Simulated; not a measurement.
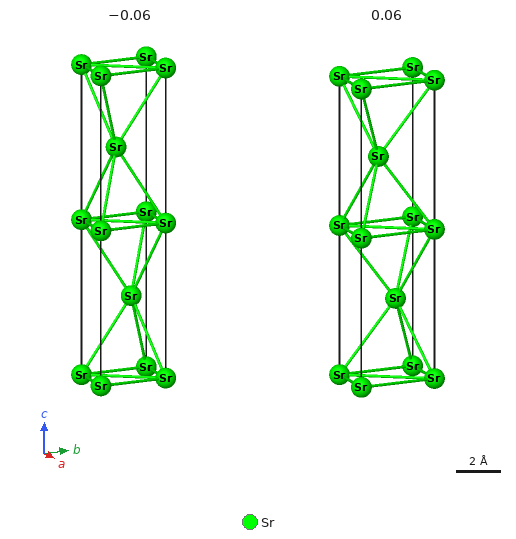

A crystal of Sr (set up in P6_3/mmc), under biaxial strain in the a–b plane (c relaxed, atoms fixed by symmetry), with energies (extrapolated to zero smearing) counted from the relaxed crystal, which is the row at zero. The picture shows the first and the last member. A ball-and-stick model of the cell of the calculation, seen slightly off an axis.

Computed with an electronic-structure code: DFT PBE, scalar-relativistic, plane waves, PAW. (plane-wave cutoff 420 eV; k-point mesh 12 × 12 × 4; occupations gaussian; smearing width 0.1 eV; no spin polarisation; force threshold 0.008 eV/Å)

```csv
strain,energy (meV/atom),a (Å),c (Å)
−0.06,42.20,4.007,14.217
−0.04,17.84,4.092,14.154
−0.02,?,?,?
0.0,0.00,4.263,13.977
0.02,3.67,4.348,13.867
0.04,13.96,4.433,13.763
0.06,30.41,4.518,13.679
```

> Estimate the missing row from the others, and compare with the calculation.

A parabola through three neighbouring rows (−0.06, −0.04, 0.0) gives, with Lagrange weights, (−0.3333)(42.20) + (1.0000)(17.84) + (0.3333)(0.00) = 3.77 meV/atom. The calculation gives 4.24 meV/atom (a = 4.177 Å, c = 14.076 Å). The estimate is 0.47 meV/atom too low. From the first member to the last: Sr–Sr 4.007 → 4.518 Å, Sr–Sr 4.241 → 4.301 Å.

The whole series:

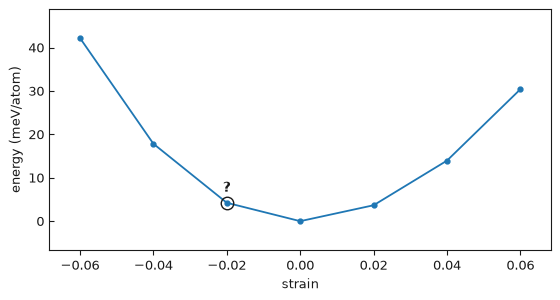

Wall time of the runs with 4 atoms in the input, where recorded: PBE single point, 12 s on one thread of Arm Neoverse V1; PBE cell relaxation (6 runs), 94 s to 2.3 min each on one thread of Arm Neoverse N1. The times give a sense of scale, and aren't a controlled comparison. The hosts were shared with other jobs. The program was a development build.
